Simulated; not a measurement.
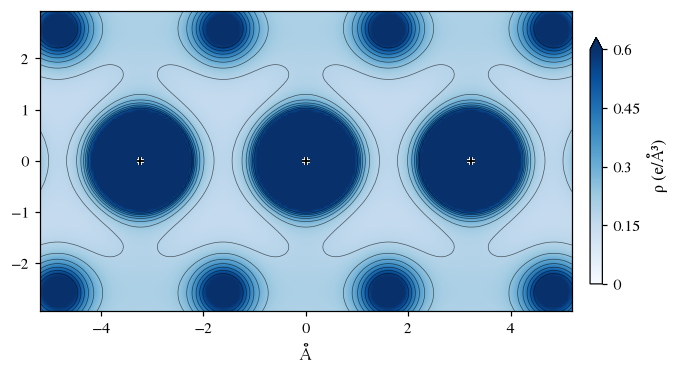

The valence charge density (pseudo) on a plane through atoms (crosses mark nuclei in the plane).

Method: DFT PBE, scalar-relativistic, plane waves, PAW.

Candidates:
A. Al₁₆P₁₆O (cell charge −1, with a compensating background) (cell with a defect), a = 9.54 Å, b = 9.54 Å, c = 9.54 Å, α = 109.47°, β = 109.47°, γ = 109.47°. Spin-polarised.
B. Al₁₅CrP₁₆ (cell with a defect), a = 9.54 Å, b = 9.54 Å, c = 9.54 Å, α = 109.47°, β = 109.47°, γ = 109.47°. Spin-polarised.
C. Zr, a = 3.23 Å, b = 3.23 Å, c = 5.17 Å, α = 90.00°, β = 90.00°, γ = 120.00°. Space group P6₃/mmc.

Question: Which candidate gave the map?

Answer: Candidate C: Zr on the (100) plane of the conventional cell, which holds Zr. Zr–Zr (3.23 Å): ρ is about 0.17 e/Å³ halfway.

Run times: 3 timed runs behind this (inputs of 2 to 33 atoms) took 11 to 56 s of wall time each, on 2 to 4 threads of Arm Neoverse V1. The hosts were shared with other jobs. The program was a development build.
